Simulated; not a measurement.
# What a change does: density-of-states calculation on WN2

System: WN2 (6 atoms in the cell).
Method of run 1: DFT r2SCAN0, scalar-relativistic, plane waves, PAW, no spin polarisation.

The structure derives from a Materials Project entry. Text and figures count atoms from 1; the logs count them from 0 in places.

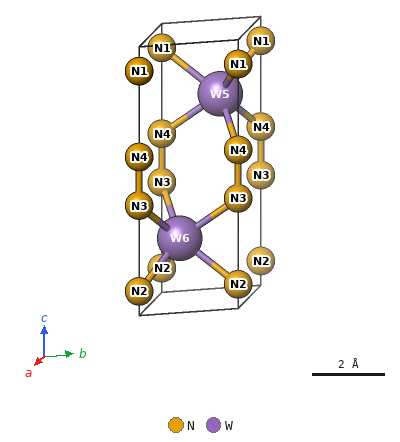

The structure (ball-and-stick view of the cell of the calculation, seen slightly off an axis; atoms are numbered from 1 in the order of the input). An atom can appear more than once, as a periodic image.

Input, run 1:
```yaml
crystal:
  lattice:
    - [2.9201547319, 0.0, 0.0]
    - [-1.460077366, 2.5289281808, 0.0]
    - [0.0, 0.0, 7.7741741356]
  atoms:
    - { symbol: "N", position: [0.0, 0.0, 0.9097871666] }
    - { symbol: "N", position: [0.0, 0.0, 0.0902128334] }
    - { symbol: "N", position: [0.0, 0.0, 0.4097871666] }
    - { symbol: "N", position: [0.0, 0.0, 0.5902128334] }
    - { symbol: W, position: [0.3333333333, 0.6666666667, 0.75] }
    - { symbol: W, position: [0.6666666667, 0.3333333333, 0.25] }
basis:
  ecutwfc: 500
  ecutrho_ratio: 4
kpoints:
  mp_grid: { grid: [6, 6, 2] }
hamiltonian:
  xc: r2scan0
scf:
  occupations: { method: gaussian, width: 0.05 }
  n_extra_bands: 15
output:
  forces: true
  stress: true
  eigenvalues: true
  populations: true
  dos: { projected: true, de: 0.02 }
  write_density: true
  write_potential: true
  elf: true
  volumetric_format: npy
```

Launched with:
```bash
dft run input.yaml --threads 4 --pin off --max-ram 8192MiB --backend cpu --events-out ev --progress --plain --runs-dir out
```

Hardware: 4 threads of Arm Neoverse V1, 24 GiB of memory available, shared host.

Output, shortened to warnings, some set-up lines, iterations and results (run 1):
```
Warning: output.stress: scf.convergence.dr2_threshold = 1e-7 eV (the SCF's general default) is looser than the 6e-10 eV advised for a printed stress (1e-10 eV for each atom of the cell: 6). What an SCF threshold leaves in a stress goes as its square root, and in the free energy as the threshold itself, and one threshold admits the most on a small cell: of the crystals measured, under no hybrid …
Warning: output.stress: scf.exx.energy_threshold = 1e-6 eV is looser than the 6e-8 eV advised for a stress under a hybrid functional (1e-8 eV for each atom of the cell: 6). Every SCF of the exchange loop can meet its threshold on dr2 while the loop round them stops early: no threshold on dr2 bounds what that leaves in the stress. Set scf.exx.energy_threshold to 6e-8 eV or tighter. The threshold …
Basis set: ecut = 500 eV, 1457 PW (Γ), exchange–correlation on 96×96×240 points (64 copies of the dense FFT grid, shifted against one another)
Symmetry: 24 space group operations
k-points: 14 of 72
Initial density: superposition of atomic densities (neutral atoms: chi_scale 0, normalization atom), corrected by the library's trained network
[...]
SCF iter   1: F=—  HF=-22335.784588 eV  |F-HF|=—  |Δ(HF+E_count)|=         —  Δρ=1.39e-2  dr2=3.88e-2  dr2_τ=5.71e-1  ethr=1.77e-3  ⟨swp⟩=9.9  Hψ=2397  notcnv=0
SCF iter   2: F=—  HF=-22336.005622 eV  |F-HF|=—  |Δ(HF+E_count)|=   2.21e-1  Δρ=7.86e-3  dr2=1.81e-2  dr2_τ=1.66e-3  ethr=8.08e-5  ⟨swp⟩=4.7  Hψ=1495  notcnv=0  defer=1
SCF iter   3: F=—  HF=-22336.016435 eV  |F-HF|=—  |Δ(HF+E_count)|=   1.08e-2  Δρ=6.41e-3  dr2=2.87e-2  dr2_τ=3.24e-3  ethr=3.76e-5  ⟨swp⟩=3.4  Hψ=1328  notcnv=0  defer=1
SCF iter   4: F=—  HF=-22336.011196 eV  |F-HF|=—  |Δ(HF+E_count)|=   5.24e-3  Δρ=8.88e-4  dr2=5.73e-4  dr2_τ=4.20e-5  ethr=1.22e-6  ⟨swp⟩=2.9  Hψ=1990  notcnv=0
SCF iter   5: F=-22336.011086 eV  HF=-22336.011084 eV  |F-HF|=2.02e-6  |Δ(HF+E_count)|=   1.12e-4  Δρ=1.42e-4  dr2=5.02e-6  dr2_τ=1.00e-6  ethr=1.19e-6  ⟨swp⟩=3.0  Hψ=919  …
[... 11 lines ...]
SCF iter   3: F=—  HF=-22326.277058 eV  |F-HF|=—  |Δ(HF+E_count)|=   5.53e-7  Δρ=1.06e-5  dr2=4.97e-8  dr2_τ=7.77e-9  ethr=1.31e-10  ⟨swp⟩=3.9  Hψ=1185  notcnv=0  defer=2
SCF iter   4: F=—  HF=-22326.277058 eV  |F-HF|=—  |Δ(HF+E_count)|=   1.32e-8  Δρ=1.48e-6  dr2=1.04e-8  dr2_τ=8.18e-11  ethr=7.60e-11  ⟨swp⟩=3.0  Hψ=965  notcnv=0
SCF iter   5: F=—  HF=-22326.277058 eV  |F-HF|=—  |Δ(HF+E_count)|=   3.69e-8  Δρ=2.66e-6  dr2=3.45e-9  dr2_τ=1.90e-10  ethr=1.26e-12 (applied; sched 1.00e-12)  ⟨swp⟩=3.9  …
SCF iter   6: F=-22326.277058 eV  HF=-22326.277058 eV  |F-HF|=1.46e-10  |Δ(HF+E_count)|=   3.00e-9  Δρ=1.19e-6  dr2=4.41e-10  dr2_τ=3.22e-11  ethr=1.26e-12 (applied; sched …
SCF 3 converged in 6 iterations: F = -22326.277058 eV  dr2 = 4.41e-10
  Residual-converged pass: ⟨swp⟩=2.0  Hψ=882  notcnv=0  max |occ|·‖R‖ = 5.4e-7 eV (tolerance 7.7e-7 eV)  dr2=4.43e-10  dr2_τ=3.29e-11  dr2_onsite=2.37e-11  max |Δocc| = 0.0e0
hybrid outer 2: dexx = +9.357e-7 eV, tail = 9.13e-9 eV, Δε = 1.83e-3 eV (about 4.17e-5 eV left of the loop's levels), ΔF = 6.65e-3 eV/Å (tail 6.65e-4)
hybrid SCF converged: 2 outer / 13 inner (+5 warm-up), last move |dexx| = 9.36e-7 eV, tail = 9.13e-9 eV
Stability not checked: this state was not tested for a lower state beside it, because the functional holds exact exchange (a hybrid, or Hartree-Fock), whose exchange loop this test does not read (fock_operator; see scf.lower_state_search)
Free energy (F): -22326.277059 eV
Frozen-core exchange: fock
Harris-Foulkes:  -22326.277059 eV  (|F-HF|=1.46e-10)
Internal energy: -22326.277059 eV  (E = F + TS)
E sigma→0 (E₀):  -22326.277059 eV
Fermi energy:    18.110508 eV
--- Per-component energies (eV) ---
  E_band       = -314.626226
  E_kinetic    = 1430.098214
  E_local      = -2101.452087  (includes V_loc(G=0)·N_el)
  E_nonlocal   = 177.799813
  E_hartree    = 713.553960
  E_xc         = -570.227741
  E_vxc        = -654.295820  (∫ρ·V_xc dr)
  E_exx        = -155.154056  (= α·E_x^exact, valence–valence)
  E_paw        = -17700.111643  (= ΣΔE_a)
  E_vpaw       = -314.538796  (= ΣTr[D̂ρ^β])
  E_aug_tail   = 0.000001  (compensation charges beyond the density's cutoff)
  E_vtau       = 30.962877  (kinetic-family band-sum trace: ∫τ·v_τ [+ j·A + Jᵃ·Aᵃ] dr)
  E_ewald      = -4113.938741
  E_core_change = -6.844779  (= ΣΔE_core)
  E_smearing   = -0.000000  (= −TS)
  E_closure    = -0.000000  (closes the sum)
  Σ components = -22326.277059   (vs F -22326.277059, Δ=0.00e0)
--- Forces (eV/Å), atoms counted from 1 ---
  atom   1  N     -0.00000000     0.00000000    -0.16980533
  atom   2  N      0.00000000    -0.00000000     0.16980533
  atom   3  N      0.00000000    -0.00000000    -0.16980533
  atom   4  N     -0.00000000     0.00000000     0.16980533
  atom   5  W     -0.00000000     0.00000000     0.00000000
  atom   6  W      0.00000000    -0.00000000     0.00000000
  max |Σ_I F_I| component: 3.24e-17 eV/Å
--- Stress (GPa, compression-positive) ---
       -9.634258      -0.000000       0.000000
       -0.000000      -9.634258       0.000000
        0.000000       0.000000     -14.828721
  P = ⅓ Tr σ = -11.3657 GPa (-113.657 kbar)
--- Löwdin populations: 6 sites ---
  site symbol       q [e]
     0      N      5.4523
     1      N      5.4523
     2      N      5.4523
     3      N      5.4523
     4      W     12.9559
     5      W     12.9559
  spilling = 0.005816 (of n_electrons = 48.000000)
```

The input of run 2 differs as follows (lines with − go, lines with + come):
```diff
-  xc: r2scan0
+  xc: { exchange: r2scan, correlation: r2scan, exx: { coeff: 0.15 } }
-  write_density: true
-  write_potential: true
-  elf: true
-  volumetric_format: npy
```

What does this change do to the results?

The total energies belong to different methods, so their difference says nothing on which is more stable or more accurate. The gap on the mesh goes from 2.87 to 2.45 eV. The pressure goes from −11.37 to −7.96 GPa. The SCF takes 15 iterations against 18.

Output, shortened to warnings, some set-up lines, iterations and results (run 2):
```
Warning: output.stress: scf.convergence.dr2_threshold = 1e-7 eV (the SCF's general default) is looser than the 6e-10 eV advised for a printed stress (1e-10 eV for each atom of the cell: 6). What an SCF threshold leaves in a stress goes as its square root, and in the free energy as the threshold itself, and one threshold admits the most on a small cell: of the crystals measured, under no hybrid …
Warning: output.stress: scf.exx.energy_threshold = 1e-6 eV is looser than the 6e-8 eV advised for a stress under a hybrid functional (1e-8 eV for each atom of the cell: 6). Every SCF of the exchange loop can meet its threshold on dr2 while the loop round them stops early: no threshold on dr2 bounds what that leaves in the stress. Set scf.exx.energy_threshold to 6e-8 eV or tighter. The threshold …
Basis set: ecut = 500 eV, 1457 PW (Γ), exchange–correlation on 96×96×240 points (64 copies of the dense FFT grid, shifted against one another)
Symmetry: 24 space group operations
k-points: 14 of 72
Initial density: superposition of atomic densities (neutral atoms: chi_scale 0, normalization atom), corrected by the library's trained network
[...]
SCF iter   1: F=—  HF=-22335.785409 eV  |F-HF|=—  |Δ(HF+E_count)|=         —  Δρ=1.41e-2  dr2=4.48e-2  dr2_τ=5.75e-1  ethr=1.77e-3  ⟨swp⟩=9.9  Hψ=2401  notcnv=0
SCF iter   2: F=—  HF=-22336.008483 eV  |F-HF|=—  |Δ(HF+E_count)|=   2.23e-1  Δρ=8.43e-3  dr2=3.11e-2  dr2_τ=3.14e-3  ethr=9.34e-5  ⟨swp⟩=4.7  Hψ=1458  notcnv=0  defer=1
SCF iter   3: F=—  HF=-22336.015131 eV  |F-HF|=—  |Δ(HF+E_count)|=   6.65e-3  Δρ=7.04e-3  dr2=2.84e-2  dr2_τ=4.19e-3  ethr=6.47e-5  ⟨swp⟩=3.4  Hψ=1326  notcnv=0  defer=1
SCF iter   4: F=—  HF=-22336.011450 eV  |F-HF|=—  |Δ(HF+E_count)|=   3.68e-3  Δρ=1.11e-3  dr2=8.84e-4  dr2_τ=6.33e-5  ethr=1.88e-6  ⟨swp⟩=2.6  Hψ=1966  notcnv=0
SCF iter   5: F=-22336.011229 eV  HF=-22336.011277 eV  |F-HF|=4.79e-5  |Δ(HF+E_count)|=   1.73e-4  Δρ=3.84e-4  dr2=8.87e-5  dr2_τ=6.65e-6  ethr=1.84e-6  ⟨swp⟩=3.0  Hψ=972  …
[... 8 lines ...]
SCF 2 stopped early in 7 iterations: F = -22330.136230 eV  dr2 = 3.09e-7
SCF iter   1: F=—  HF=-22330.136248 eV  |F-HF|=—  |Δ(HF+E_count)|=         —  Δρ=1.85e-5  dr2=1.16e-7  dr2_τ=6.09e-8  ethr=2.44e-8  ⟨swp⟩=5.4  Hψ=1523  notcnv=0
SCF iter   2: F=—  HF=-22330.136248 eV  |F-HF|=—  |Δ(HF+E_count)|=   1.75e-8  Δρ=6.81e-6  dr2=9.27e-9  dr2_τ=1.20e-9  ethr=1.83e-10  ⟨swp⟩=3.0  Hψ=1051  notcnv=0
SCF iter   3: F=-22330.136248 eV  HF=-22330.136248 eV  |F-HF|=3.75e-10  |Δ(HF+E_count)|=   2.56e-8  Δρ=1.68e-6  dr2=8.62e-10  dr2_τ=3.45e-10  ethr=1.20e-11  ⟨swp⟩=3.8  …
SCF 3 converged in 3 iterations: F = -22330.136248 eV  dr2 = 8.62e-10
  Residual-converged pass: ⟨swp⟩=3.0  Hψ=1011  notcnv=0  max |occ|·‖R‖ = 7.7e-7 eV (tolerance 7.7e-7 eV)  dr2=8.65e-10  dr2_τ=3.55e-10  dr2_onsite=7.49e-11  max |Δocc| = 1.6e-270
hybrid outer 2: dexx = +3.910e-8 eV, tail = 2.96e-9 eV, Δε = 4.24e-4 eV (about 1.52e-5 eV left of the loop's levels), ΔF = 1.16e-3 eV/Å (tail 1.47e-4)
hybrid SCF converged: 2 outer / 10 inner (+5 warm-up), last move |dexx| = 3.91e-8 eV, tail = 2.96e-9 eV
Stability not checked: this state was not tested for a lower state beside it, because the functional holds exact exchange (a hybrid, or Hartree-Fock), whose exchange loop this test does not read (fock_operator; see scf.lower_state_search)
Free energy (F): -22330.136248 eV
Frozen-core exchange: fock
Harris-Foulkes:  -22330.136248 eV  (|F-HF|=3.75e-10)
Internal energy: -22330.136248 eV  (E = F + TS)
E sigma→0 (E₀):  -22330.136248 eV
Fermi energy:    18.166553 eV
--- Per-component energies (eV) ---
  E_band       = -275.307258
  E_kinetic    = 1431.690910
  E_local      = -2108.470171  (includes V_loc(G=0)·N_el)
  E_nonlocal   = 178.613223
  E_hartree    = 717.119387
  E_xc         = -636.887391
  E_vxc        = -735.820637  (∫ρ·V_xc dr)
  E_exx        = -93.112765  (= α·E_x^exact, valence–valence)
  E_paw        = -17700.505760  (= ΣΔE_a)
  E_vpaw       = -326.361442  (= ΣTr[D̂ρ^β])
  E_aug_tail   = -0.000000  (compensation charges beyond the density's cutoff)
  E_vtau       = 37.027818  (kinetic-family band-sum trace: ∫τ·v_τ [+ j·A + Jᵃ·Aᵃ] dr)
  E_ewald      = -4113.938741
  E_core_change = -4.644940  (= ΣΔE_core)
  E_smearing   = -0.000000  (= −TS)
  E_closure    = 0.000000  (closes the sum)
  Σ components = -22330.136248   (vs F -22330.136248, Δ=-3.64e-12)
--- Forces (eV/Å), atoms counted from 1 ---
  atom   1  N      0.00000000     0.00000000    -0.15163117
  atom   2  N     -0.00000000    -0.00000000     0.15163117
  atom   3  N     -0.00000000    -0.00000000    -0.15163117
  atom   4  N      0.00000000     0.00000000     0.15163117
  atom   5  W      0.00000000     0.00000000     0.00000000
  atom   6  W      0.00000000    -0.00000000     0.00000000
  max |Σ_I F_I| component: 5.55e-17 eV/Å
--- Stress (GPa, compression-positive) ---
       -6.665739      -0.000000       0.000000
       -0.000000      -6.665739       0.000000
        0.000000       0.000000     -10.533532
  P = ⅓ Tr σ = -7.9550 GPa (-79.550 kbar)
--- Löwdin populations: 6 sites ---
  site symbol       q [e]
     0      N      5.4434
     1      N      5.4434
     2      N      5.4434
     3      N      5.4434
     4      W     12.9796
     5      W     12.9796
  spilling = 0.005566 (of n_electrons = 48.000000)
```

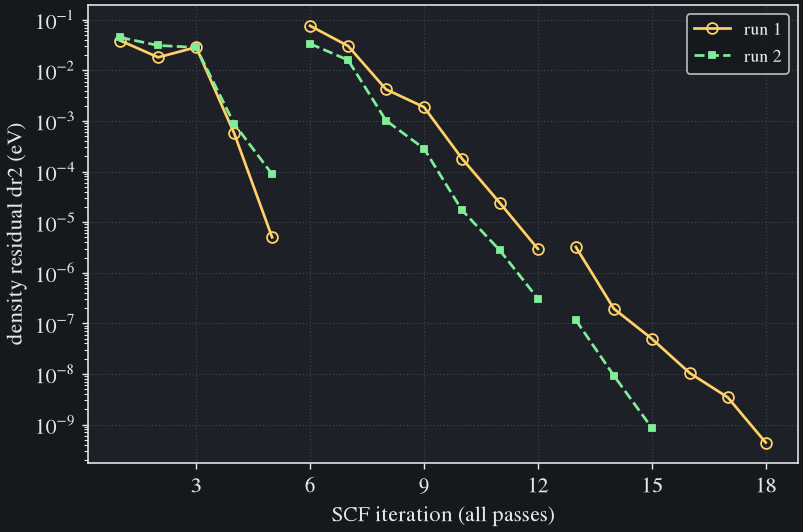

Convergence of the two runs: density residual dr2 against the SCF iteration. A break in a curve parts two SCF passes. Run 1 takes 18 iterations in all, and run 2 takes 15.

The two runs side by side:

| quantity | run 1 | run 2 |
| --- | --- | --- |
| outcome | converged | converged |
| free energy per atom (eV) | −3721.0462 | −3721.6894 |
| gap on the mesh (eV) | 2.87 | 2.45 |
| pressure (GPa) | −11.37 | −7.96 |
| largest force (eV/Å) | 0.170 | 0.152 |
| SCF iterations | 18 | 15 |
| irreducible k-points | 14 | 14 |
| plane waves at Γ | 1457 | 1457 |
| wall time (shared host) | 17 s | 15 s |

For both runs: Warnings: the exchange loop's threshold is looser than advised for the stress; the SCF threshold is looser than advised for the printed stress. Spin–orbit coupling is left out, which matters for W. For run 1: The cell is under a tension of 11.4 GPa at this level, so it is not at its volume of zero pressure. For run 2: The cell is under a tension of 8.0 GPa at this level, so it is not at its volume of zero pressure.
